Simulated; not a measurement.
## Geometry relaxation of Ga₁₄As₇P₇H (charge +10) (part 1 of 4)

The run: geometry relaxation of Ga₁₄As₇P₇H (defect cell, 29 atoms in the cell, total charge +10). Method and program: DFT, PBE, plane waves, PAW, no spin polarisation.

The structure derives from a Materials Project entry. Some settings of this run were made unusual or wrong on purpose. Figures and captions count atoms from 1; the log counts them from 0 in places.

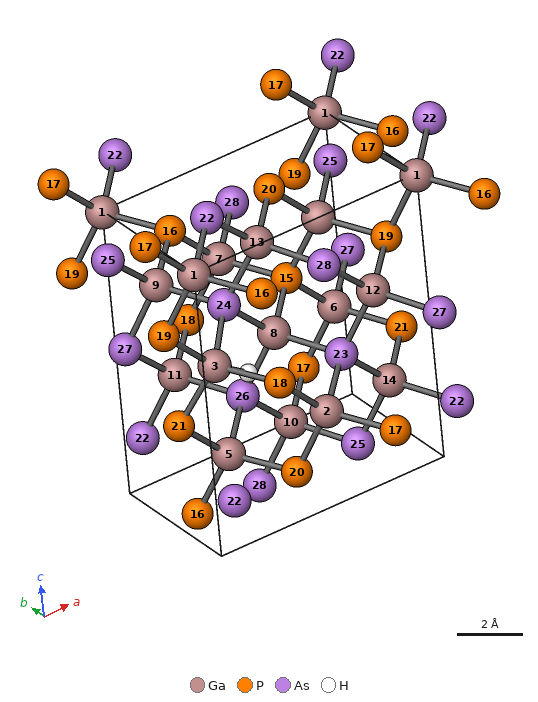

The starting structure (ball-and-stick view of the cell of the calculation, seen slightly off an axis; bonded neighbours outside the cell are drawn too; atoms are numbered from 1 in the order of the input). An atom can appear more than once, as a periodic image.

## Outcome

```json
{"quantity": "outcome", "value": "converged"}
{"quantity": "electrons treated", "value": "313"}
{"quantity": "free energy", "value": "−92335.4013 eV"}
{"quantity": "Fermi energy", "value": "5.982 eV"}
{"quantity": "gap on the k-point mesh", "value": "none (metallic)"}
{"quantity": "final volume", "value": "622.84 Å³"}
{"quantity": "largest force (length of the vector) at the end", "value": "0.027 eV/Å"}
{"quantity": "hardware", "value": "4 threads of Intel Xeon (Granite Rapids), 32 GiB of memory available, shared host"}
{"quantity": "wall time", "value": "2.4 min (CPU time 9.3 min)"}
{"quantity": "peak memory", "value": "2.4 GiB"}
```

## What went wrong

This input holds a deliberate fault: a charge that the system can't hold (`total_charge`). So large a charge makes the cell unphysical, and its energy depends on the uniform background. The program still converged; that alone doesn't make its numbers results for the intended system. The cell is charged and computed with a neutralising background, so its energy and pressure depend on the cell and aren't those of a real crystal.

## The input
```yaml
crystal:
  lattice:
    - [1.9881641705, -5.7393355952, 6.4980656045]
    - [3.976328341, 4.5914684761, 6.4980656045]
    - [-5.9644925115, 1.147867119, 6.4980656045]
  atoms:
    - { symbol: Ga, position: [0.999439892, 0.9989425216, 0.9941945578] }
    - { symbol: Ga, position: [0.5668250284, 0.1430920036, 0.2811612622] }
    - { symbol: Ga, position: [0.1558701272, 0.2864152798, 0.5547544012] }
    - { symbol: Ga, position: [0.7151642533, 0.4247747446, 0.8515244686] }
    - { symbol: Ga, position: [0.2851752635, 0.569607868, 0.1345420177] }
    - { symbol: Ga, position: [0.8539281037, 0.7133946884, 0.4235628317] }
    - { symbol: Ga, position: [0.4283326887, 0.852948846, 0.711065546] }
    - { symbol: Ga, position: [0.5044602953, 0.5007660027, 0.5012406599] }
    - { symbol: Ga, position: [0.0724072424, 0.6498591087, 0.7886318082] }
    - { symbol: Ga, position: [0.6466322023, 0.7888955077, 0.0728369434] }
    - { symbol: Ga, position: [0.2178480796, 0.9285216312, 0.3581627409] }
    - { symbol: Ga, position: [0.7920370035, 0.075463167, 0.6443033431] }
    - { symbol: Ga, position: [0.3634111241, 0.213248579, 0.9343303785] }
    - { symbol: Ga, position: [0.9302652055, 0.3597994342, 0.2146424248] }
    - { symbol: P, position: [0.627183731, 0.6247553868, 0.6236996173] }
    - { symbol: P, position: [0.1986410454, 0.76851431, 0.9099191533] }
    - { symbol: P, position: [0.7696330321, 0.9121574994, 0.1933250782] }
    - { symbol: P, position: [0.3412906139, 0.0456612073, 0.4829741916] }
    - { symbol: P, position: [0.9173427613, 0.1982103975, 0.7629220141] }
    - { symbol: P, position: [0.4850490244, 0.3391533953, 0.052495703] }
    - { symbol: P, position: [0.0506104442, 0.4848096228, 0.33438322] }
    - { symbol: As, position: [0.1255548673, 0.1244797985, 0.1243460625] }
    - { symbol: As, position: [0.6998250562, 0.2674174166, 0.4095256659] }
    - { symbol: As, position: [0.2681126972, 0.4125301394, 0.7021069843] }
    - { symbol: As, position: [0.8391397565, 0.5536597904, 0.9801097984] }
    - { symbol: As, position: [0.4146756626, 0.6926752529, 0.2677292682] }
    - { symbol: As, position: [0.9821410093, 0.8390989082, 0.5515813312] }
    - { symbol: As, position: [0.5563463113, 0.9817738155, 0.8367587856] }
    - { symbol: H, position: [0.329191887, 0.3701023487, 0.4496360009] }
  host:
    lattice:
      - [1.9881641705, 1.147867119, 6.4980656045]
      - [-1.9881641705, 1.147867119, 6.4980656045]
      - [0.0, -2.2957342381, 6.4980656045]
    atoms:
      - { symbol: Ga, position: [0.9974648979, 0.9974648979, 0.9974648979] }
      - { symbol: Ga, position: [0.5026352223, 0.5026352223, 0.5026352223] }
      - { symbol: P, position: [0.6250471333, 0.6250471333, 0.6250471333] }
      - { symbol: As, position: [0.1248527365, 0.1248527365, 0.1248527365] }
total_charge: 10
basis:
  ecutwfc: 420
  xc_grid: 2
kpoints:
  mp_grid: { grid: [2, 2, 2], shift: [0.5, 0.5, 0.5] }
hamiltonian:
  xc: pbe
scf:
  occupations: { method: gaussian, width: 0.01 }
  max_iter: 100
output:
  forces: true
  eigenvalues: true
relax:
  adjacent_minimum: "off"
  f_tol: 0.025
  max_steps: 45
```

Command:
```bash
dft run input.yaml --threads 4 --pin off --max-ram 10240MiB --backend cpu --events-out ev --progress --plain --runs-dir out
```

## Output
```
The last accepted step is kept in [file] (removed where the run ends without a failure and the disk answers)
Engine: dft, x86_64-unknown-linux-gnu
Pseudopotentials: kind: paw
Pseudopotential: Ga, paw, valence charge 13, recommended cutoff 420 eV (normal), Ga.paw
Pseudopotential: P, paw, valence charge 5, recommended cutoff 420 eV (normal), P.paw
Pseudopotential: As, paw, valence charge 15, recommended cutoff 420 eV (normal), As.paw
Pseudopotential: H, paw, valence charge 1, recommended cutoff 420 eV (normal), H.paw
Functional definition: PBE
  parameter kappa = 0.804
  parameter beta = 0.06672455060314922
  exchange = pbe_x(kappa = kappa, mu = beta*pi^2/3)
  correlation = pbe_c(beta = beta)
Crystal: 29 atoms, lattice volume = 622.841 Å³
Basis set: ecut = 420 eV, 12111 PW (Γ), exchange–correlation on 120×120×120 points (8 copies of the dense FFT grid, shifted against one another)
Bands: 188, of which v1, the nominal top of the filled ones, is band 157 counted from 1 (156 counted from 0)
Symmetry: 1 space group operations
Space group: P1 (ITA 1), of the structure as read, at distance tolerance 8.5e-5 Å
k-points: 4 of 8 (time reversal used)
Non-local potential: Ga, projectors of the file, l = 0: 2, l = 1: 2, l = 2: 3, l = 3: 1
Non-local potential: P, projectors of the file, l = 0: 2, l = 1: 2, l = 2: 2
Non-local potential: As, projectors of the file, l = 0: 2, l = 1: 2, l = 2: 3, l = 3: 1
Non-local potential: H, projectors of the file, l = 0: 2, l = 1: 1
PAW form: soft (Blöchl's): semilocal exchange-correlation on the pseudo side does not see the compensation charge
PAW one-centre angular grid: Ga, 590 points (default); XC on 64 Gauss nodes
PAW one-centre angular grid: P, 110 points (default); XC on 64 Gauss nodes
PAW one-centre angular grid: As, 590 points (default); XC on 64 Gauss nodes
PAW one-centre angular grid: H, 110 points (default); XC on 64 Gauss nodes
Initial density: superposition of atomic densities (neutral atoms scaled as one to the charged cell's electrons: chi_scale 0, normalization atom), corrected by the library's trained network
Initial wavefunctions: pseudopotential atomic-orbital guess
Functional: x = pbe(κ = 0.804, μ = 0.2195149727645171), c = pbe(β = 0.06672455060314922)
SCF iter   1: F=—  HF=-92364.665207 eV  |F-HF|=—  |Δ(HF+E_count)|=         —  Δρ=1.10e-1  dr2=9.93e1  ethr=1.77e-3  ⟨swp⟩=8.2  Hψ=3050  notcnv=0  defer=54
preconditioner: auto → LDOS  [metal: Δε(μ)=0.000 eV  Ē_g=16.773 eV  σ=0.010 eV  W_gap=0.01  n_scr=148 (ndim 8)  ℏωp=23.2 eV  f_vac=0.049  D(μ)=57.27/eV (n_scr^D=728)  β→1.0]
SCF iter   2: F=—  HF=-92347.745346 eV  |F-HF|=—  |Δ(HF+E_count)|=    1.69e1  Δρ=8.45e-2  dr2=2.84e1  ethr=1.77e-3  ⟨swp⟩=4.0  Hψ=2047  notcnv=0  defer=103
SCF iter   3: F=—  HF=-92336.308116 eV  |F-HF|=—  |Δ(HF+E_count)|=    1.14e1  Δρ=2.71e-2  dr2=8.20e0  ethr=1.77e-3  ⟨swp⟩=3.0  Hψ=2066  notcnv=0  defer=104
SCF iter   4: F=—  HF=-92334.079039 eV  |F-HF|=—  |Δ(HF+E_count)|=    2.23e0  Δρ=1.20e-2  dr2=2.06e0  ethr=1.77e-3  ⟨swp⟩=2.0  Hψ=1156  notcnv=0  defer=104
SCF iter   5: F=—  HF=-92333.814599 eV  |F-HF|=—  |Δ(HF+E_count)|=   2.64e-1  Δρ=6.24e-3  dr2=5.74e-1  ethr=6.60e-4  ⟨swp⟩=2.0  Hψ=1009  notcnv=0  defer=104
SCF iter   6: F=—  HF=-92333.773670 eV  |F-HF|=—  |Δ(HF+E_count)|=   4.09e-2  Δρ=4.32e-3  dr2=3.26e-1  ethr=1.83e-4  ⟨swp⟩=2.0  Hψ=1140  notcnv=0  defer=104
SCF iter   7: F=—  HF=-92333.751340 eV  |F-HF|=—  |Δ(HF+E_count)|=   2.23e-2  Δρ=2.77e-3  dr2=1.78e-1  ethr=1.04e-4  ⟨swp⟩=2.0  Hψ=1076  notcnv=0  defer=104
SCF iter   8: F=—  HF=-92333.739153 eV  |F-HF|=—  |Δ(HF+E_count)|=   1.22e-2  Δρ=1.72e-3  dr2=8.63e-2  ethr=5.70e-5  ⟨swp⟩=2.8  Hψ=1075  notcnv=0  defer=104
SCF iter   9: F=—  HF=-92333.730679 eV  |F-HF|=—  |Δ(HF+E_count)|=   8.47e-3  Δρ=1.07e-3  dr2=2.94e-2  ethr=2.76e-5  ⟨swp⟩=2.5  Hψ=984  notcnv=0  defer=104
SCF iter  10: F=—  HF=-92333.729411 eV  |F-HF|=—  |Δ(HF+E_count)|=   1.27e-3  Δρ=7.49e-4  dr2=1.38e-2  ethr=9.40e-6  ⟨swp⟩=2.0  Hψ=1047  notcnv=0  defer=104
SCF iter  11: F=—  HF=-92333.728728 eV  |F-HF|=—  |Δ(HF+E_count)|=   6.83e-4  Δρ=5.87e-4  dr2=9.90e-3  ethr=4.41e-6  ⟨swp⟩=2.0  Hψ=820  notcnv=0  defer=104
SCF iter  12: F=—  HF=-92333.728262 eV  |F-HF|=—  |Δ(HF+E_count)|=   4.66e-4  Δρ=4.52e-4  dr2=6.17e-3  ethr=3.16e-6  ⟨swp⟩=1.0  Hψ=648  notcnv=0  defer=104
SCF iter  13: F=—  HF=-92333.727675 eV  |F-HF|=—  |Δ(HF+E_count)|=   5.87e-4  Δρ=2.85e-4  dr2=1.66e-3  ethr=1.97e-6  ⟨swp⟩=2.0  Hψ=1050  notcnv=0  defer=104
SCF iter  14: F=—  HF=-92333.727468 eV  |F-HF|=—  |Δ(HF+E_count)|=   2.07e-4  Δρ=1.40e-4  dr2=4.05e-4  ethr=5.29e-7  ⟨swp⟩=2.0  Hψ=1068  notcnv=0  defer=104
SCF iter  15: F=—  HF=-92333.727449 eV  |F-HF|=—  |Δ(HF+E_count)|=   1.94e-5  Δρ=8.26e-5  dr2=1.55e-4  ethr=1.29e-7  ⟨swp⟩=2.0  Hψ=1092  notcnv=0  defer=104
SCF iter  16: F=—  HF=-92333.727452 eV  |F-HF|=—  |Δ(HF+E_count)|=   3.48e-6  Δρ=6.27e-5  dr2=9.78e-5  ethr=4.95e-8  ⟨swp⟩=2.2  Hψ=879  notcnv=0  defer=104
SCF iter  17: F=—  HF=-92333.727447 eV  |F-HF|=—  |Δ(HF+E_count)|=   5.01e-6  Δρ=4.97e-5  dr2=6.42e-5  ethr=3.12e-8  ⟨swp⟩=2.5  Hψ=895  notcnv=0  defer=104
SCF iter  18: F=—  HF=-92333.727443 eV  |F-HF|=—  |Δ(HF+E_count)|=   4.34e-6  Δρ=3.78e-5  dr2=3.71e-5  ethr=2.05e-8  ⟨swp⟩=1.0  Hψ=648  notcnv=0  defer=104
SCF iter  19: F=-92333.727430 eV  HF=-92333.727440 eV  |F-HF|=1.04e-5  |Δ(HF+E_count)|=   2.76e-6  Δρ=2.19e-5  dr2=1.20e-5  ethr=4.99e-9  ⟨swp⟩=12.2  Hψ=4763  notcnv=0
SCF 1 converged in 19 iterations: F = -92333.727430 eV  dr2 = 1.20e-5
  greatest PAW one-centre occupation: 0.999 electrons in one spin orbital (limit 2), on the As atom at site 23 (counted from 0), in its partial waves of l = 2
relax step   1: F+E_penalty+E_count = -92333.72742980 eV  Δ(F+E_penalty+E_count) = +0.000e0 eV  max|allowed force component| = 9.945e-1 eV/Å  Δτ_max = 0.0000 Å  (19 SCF iters, dr2 threshold 1.56e-5 eV, accepted)
Initial density: handed on by an earlier stage of this run
Initial wavefunctions: those handed on with the density
iter 1 solved again at ethr=2.79e-4 eV; its pass at ethr=3.10e-3 eV (dr2=8.74e-1 eV) is discarded
SCF iter   1: F=—  HF=-92334.486960 eV  |F-HF|=—  |Δ(HF+E_count)|=         —  Δρ=1.29e-2  dr2=8.81e-1  ethr=2.79e-4  ⟨swp⟩=1.8  Hψ=2228  notcnv=0  defer=104
preconditioner: auto → LDOS  [metal: Δε(μ)=0.002 eV  Ē_g=13.489 eV  σ=0.010 eV  W_gap=0.13  n_scr=148 (ndim 8)  ℏωp=23.2 eV  f_vac=0.071  D(μ)=83.30/eV (n_scr^D=1240)  β→1.0]
SCF iter   2: F=—  HF=-92334.363906 eV  |F-HF|=—  |Δ(HF+E_count)|=   1.23e-1  Δρ=5.42e-3  dr2=3.44e-1  ethr=2.79e-4  ⟨swp⟩=3.0  Hψ=1167  notcnv=0  defer=104
SCF iter   3: F=—  HF=-92334.321531 eV  |F-HF|=—  |Δ(HF+E_count)|=   4.24e-2  Δρ=2.70e-3  dr2=2.34e-1  ethr=1.10e-4  ⟨swp⟩=2.2  Hψ=1157  notcnv=0  defer=104
SCF iter   4: F=—  HF=-92334.312228 eV  |F-HF|=—  |Δ(HF+E_count)|=   9.30e-3  Δρ=2.39e-3  dr2=1.59e-1  ethr=7.48e-5  ⟨swp⟩=2.0  Hψ=833  notcnv=0  defer=104
SCF iter   5: F=—  HF=-92334.296241 eV  |F-HF|=—  |Δ(HF+E_count)|=   1.60e-2  Δρ=1.63e-3  dr2=6.11e-2  ethr=5.07e-5  ⟨swp⟩=2.0  Hψ=1211  notcnv=0  defer=104
SCF iter   6: F=—  HF=-92334.285714 eV  |F-HF|=—  |Δ(HF+E_count)|=   1.05e-2  Δρ=7.19e-4  dr2=1.15e-2  ethr=1.95e-5  ⟨swp⟩=3.0  Hψ=1160  notcnv=0  defer=104
SCF iter   7: F=—  HF=-92334.284681 eV  |F-HF|=—  |Δ(HF+E_count)|=   1.03e-3  Δρ=3.95e-4  dr2=3.45e-3  ethr=3.69e-6  ⟨swp⟩=2.0  Hψ=1156  notcnv=0  defer=104
SCF iter   8: F=—  HF=-92334.284658 eV  |F-HF|=—  |Δ(HF+E_count)|=   2.38e-5  Δρ=2.87e-4  dr2=2.09e-3  ethr=1.10e-6  ⟨swp⟩=2.0  Hψ=652  notcnv=0  defer=104
SCF iter   9: F=—  HF=-92334.284555 eV  |F-HF|=—  |Δ(HF+E_count)|=   1.02e-4  Δρ=2.27e-4  dr2=1.22e-3  ethr=6.68e-7  ⟨swp⟩=1.0  Hψ=648  notcnv=0  defer=104
SCF iter  10: F=—  HF=-92334.284417 eV  |F-HF|=—  |Δ(HF+E_count)|=   1.38e-4  Δρ=1.37e-4  dr2=3.97e-4  ethr=3.89e-7  ⟨swp⟩=2.0  Hψ=745  notcnv=0  defer=104
SCF iter  11: F=—  HF=-92334.284385 eV  |F-HF|=—  |Δ(HF+E_count)|=   3.19e-5  Δρ=7.72e-5  dr2=1.20e-4  ethr=1.27e-7  ⟨swp⟩=2.5  Hψ=862  notcnv=0  defer=104
SCF iter  12: F=-92334.284354 eV  HF=-92334.284388 eV  |F-HF|=3.35e-5  |Δ(HF+E_count)|=   2.79e-6  Δρ=4.60e-5  dr2=4.18e-5  ethr=1.97e-8  ⟨swp⟩=10.0  Hψ=3334  notcnv=0
SCF 2 converged in 12 iterations: F = -92334.284354 eV  dr2 = 4.18e-5
relax step   2: F+E_penalty+E_count = -92334.28435425 eV  Δ(F+E_penalty+E_count) = -5.569e-1 eV  max|allowed force component| = 9.751e-1 eV/Å  Δτ_max = 0.1950 Å  (12 SCF iters, dr2 threshold 6.18e-5 eV, accepted)
[... from here on the SCF iterations and repeated set-up lines of each step are left out, up to the last step ...]
SCF 3 converged in 11 iterations: F = -92334.761626 eV  dr2 = 5.02e-5
relax step   3: F+E_penalty+E_count = -92334.76162554 eV  Δ(F+E_penalty+E_count) = -4.773e-1 eV  max|allowed force component| = 9.937e-1 eV/Å  Δτ_max = 0.1949 Å  (11 SCF iters, dr2 threshold 5.94e-5 eV, accepted)
SCF 4 converged in 10 iterations: F = -92335.064743 eV  dr2 = 8.78e-5
relax step   4: F+E_penalty+E_count = -92335.06474312 eV  Δ(F+E_penalty+E_count) = -3.031e-1 eV  max|allowed force component| = 8.590e-1 eV/Å  Δτ_max = 0.1934 Å  (10 SCF iters, dr2 threshold 1.00e-4 eV, accepted)
SCF 5 converged in 11 iterations: F = -92335.222937 eV  dr2 = 3.58e-5
relax step   5: F+E_penalty+E_count = -92335.22293669 eV  Δ(F+E_penalty+E_count) = -1.582e-1 eV  max|allowed force component| = 3.852e-1 eV/Å  Δτ_max = 0.1901 Å  (11 SCF iters, dr2 threshold 1.00e-4 eV, accepted)
SCF 6 converged in 11 iterations: F = -92335.328339 eV  dr2 = 2.69e-5
relax step   6: F+E_penalty+E_count = -92335.32833850 eV  Δ(F+E_penalty+E_count) = -1.054e-1 eV  max|allowed force component| = 2.704e-1 eV/Å  Δτ_max = 0.1949 Å  (11 SCF iters, dr2 threshold 2.98e-5 eV, accepted)
SCF 7 converged in 11 iterations: F = -92335.373277 eV  dr2 = 8.25e-6
relax step   7: F+E_penalty+E_count = -92335.37327743 eV  Δ(F+E_penalty+E_count) = -4.494e-2 eV  max|allowed force component| = 9.260e-2 eV/Å  Δτ_max = 0.2000 Å  (11 SCF iters, dr2 threshold 1.47e-5 eV, accepted)
SCF 8 converged in 8 iterations: F = -92335.381190 eV  dr2 = 5.94e-7
relax step   8: F+E_penalty+E_count = -92335.38118972 eV  Δ(F+E_penalty+E_count) = -7.912e-3 eV  max|allowed force component| = 8.400e-2 eV/Å  Δτ_max = 0.1813 Å  (8 SCF iters, dr2 threshold 1.01e-6 eV, accepted)
SCF 9 converged in 7 iterations: F = -92335.390437 eV  dr2 = 1.29e-7
relax step   9: F+E_penalty+E_count = -92335.39043651 eV  Δ(F+E_penalty+E_count) = -9.247e-3 eV  max|allowed force component| = 1.027e-1 eV/Å  Δτ_max = 0.0403 Å  (7 SCF iters, dr2 threshold 8.28e-7 eV, accepted)
SCF 10 converged in 7 iterations: F = -92335.393899 eV  dr2 = 6.33e-6
relax step  10: F+E_penalty+E_count = -92335.39389851 eV  Δ(F+E_penalty+E_count) = -3.462e-3 eV  max|allowed force component| = 1.005e-1 eV/Å  Δτ_max = 0.1917 Å  (7 SCF iters, dr2 threshold 8.68e-6 eV, accepted)
SCF 11 converged in 7 iterations: F = -92335.397290 eV  dr2 = 3.31e-6
relax step  11: F+E_penalty+E_count = -92335.39728950 eV  Δ(F+E_penalty+E_count) = -3.391e-3 eV  max|allowed force component| = 6.444e-2 eV/Å  Δτ_max = 0.0555 Å  (7 SCF iters, dr2 threshold 9.66e-6 eV, accepted)
SCF 12 converged in 7 iterations: F = -92335.401297 eV  dr2 = 4.85e-7
relax step  12: F+E_penalty+E_count = -92335.40129704 eV  Δ(F+E_penalty+E_count) = -4.008e-3 eV  max|allowed force component| = 2.188e-2 eV/Å  Δτ_max = 0.0390 Å  (7 SCF iters, dr2 threshold 1.71e-6 eV, accepted)
iter 1 solved again at ethr=1.55e-10 eV; its pass at ethr=3.10e-3 eV (dr2=4.84e-7 eV) is discarded
SCF iter   1: F=—  HF=-92335.401294 eV  |F-HF|=—  |Δ(HF+E_count)|=         —  Δρ=6.95e-6  dr2=4.84e-7  ethr=1.55e-10  ⟨swp⟩=1.0  Hψ=1768  notcnv=0
preconditioner: auto → Resta (q_TF=auto, 2.433 Å⁻¹)  ε∞=3.9  [insulator: Δε(μ)=0.060 eV  Ē_g=13.510 eV  σ=0.010 eV  W_gap=1.00  n_scr=148 (ndim 8)  ℏωp=23.2 eV  f_vac=0.072  D(μ)=0.01/eV (n_scr^D=0)  ε∞_Penn≈3.9]
SCF iter   2: F=—  HF=-92335.401297 eV  |F-HF|=—  |Δ(HF+E_count)|=   2.71e-6  Δρ=4.40e-6  dr2=2.05e-7  ethr=1.55e-10  ⟨swp⟩=2.0  Hψ=1250  notcnv=0
SCF iter   3: F=—  HF=-92335.401297 eV  |F-HF|=—  |Δ(HF+E_count)|=   5.46e-8  Δρ=2.77e-6  dr2=1.03e-7  ethr=3.19e-11  ⟨swp⟩=4.0  Hψ=2129  notcnv=0
SCF iter   4: F=-92335.401297 eV  HF=-92335.401297 eV  |F-HF|=3.64e-9  |Δ(HF+E_count)|=   4.84e-8  Δρ=7.71e-7  dr2=9.34e-9  ethr=3.19e-11  ⟨swp⟩=4.0  Hψ=2116  notcnv=0
SCF 13 converged in 4 iterations: F = -92335.401297 eV  dr2 = 9.34e-9
relax step  13: F+E_penalty+E_count = -92335.40129727 eV  Δ(F+E_penalty+E_count) = -2.340e-7 eV  max|allowed force component| = 2.187e-2 eV/Å  Δτ_max = 0.0000 Å  (4 SCF iters, accepted)
```
